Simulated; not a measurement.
# Nd: what the fields show

The calculation's input:

```
crystal:
  lattice:
    - [3.657, 0.0, 0.0]
    - [-1.8285, 3.1670549016, 0.0]
    - [0.0, 0.0, 5.902]
  atoms:
    - { symbol: Nd, position: [0.6666666667, 0.3333333333, 0.75], spin: 3.0 }
    - { symbol: Nd, position: [0.3333333333, 0.6666666667, 0.25], spin: 3.0 }
hamiltonian:
  xc: pbe
  pseudopotentials: { kind: paw }
magnetization:
  spin_polarized: true
kpoints:
  mp_grid: { grid: [8, 8, 5] }
scf:
  occupations: { method: fermi_dirac, width: 0.05 }
output:
  forces: true
  stress: true
  eigenvalues: true
  write_density: true
  write_potential: true
  elf: true
  volumetric_format: npy
```

Run with:

```sh
dft run input.yaml --threads 2 --pin off --max-ram 5120MiB --backend cpu --events-out ev --progress --plain --runs-dir out
```

Below, planes, directions and counts refer to the conventional cell (a = 3.66 Å, b = 3.66 Å, c = 5.90 Å, α = 90.00°, β = 90.00°, γ = 120.00°).

Space group P6₃/mmc; the SCF solution may not be the lowest one; no Hubbard U on the f states and no spin–orbit coupling; the program warned that a lower state may break the symmetry and an open shell was started evenly filled; spin-polarised.

Level of theory: Kohn-Sham DFT of a periodic cell, PBE, built-in PAW.

The density is the valence pseudo-density of a PAW calculation; it isn't the true density close to the nuclei.

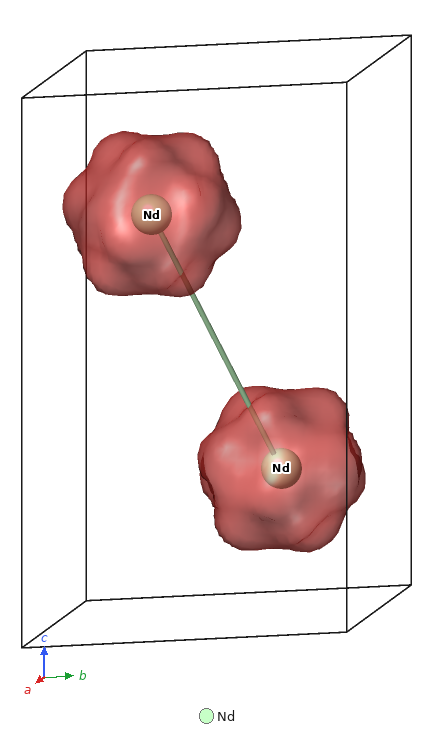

Figure 1. Isosurface of the spin density at +0.2 e/Å³ (red), seen slightly off an axis. Sticks mark near contacts.

Q: Where is the spin, and how is it ordered?

A: The largest spin moments sit on Nd: +3.7 μB (×2) in one cell of 2 atoms: parallel main moments (a ferromagnetic arrangement) in this solution. The cell of the calculation (2 atoms) carries 8.0 μB of net spin moment.

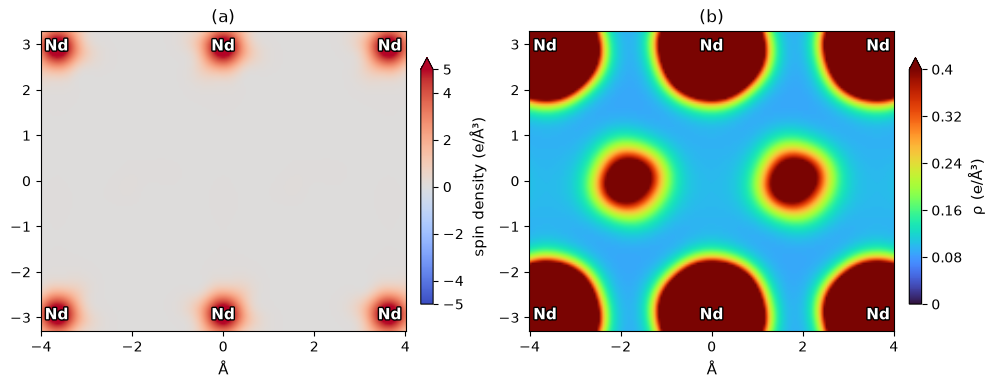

Figure 2. (a) spin density (up minus down); (b) valence pseudo-density on the (010) plane of the conventional cell.

Q: What do the fields say about this system?

A:
- The plane passes through Nd nuclei.
- Nd–Nd (3.66 Å): the density is about 0.1 e/Å³ at the midpoint.
- Between the atoms the lowest density in this plane is 0.09 e/Å³.
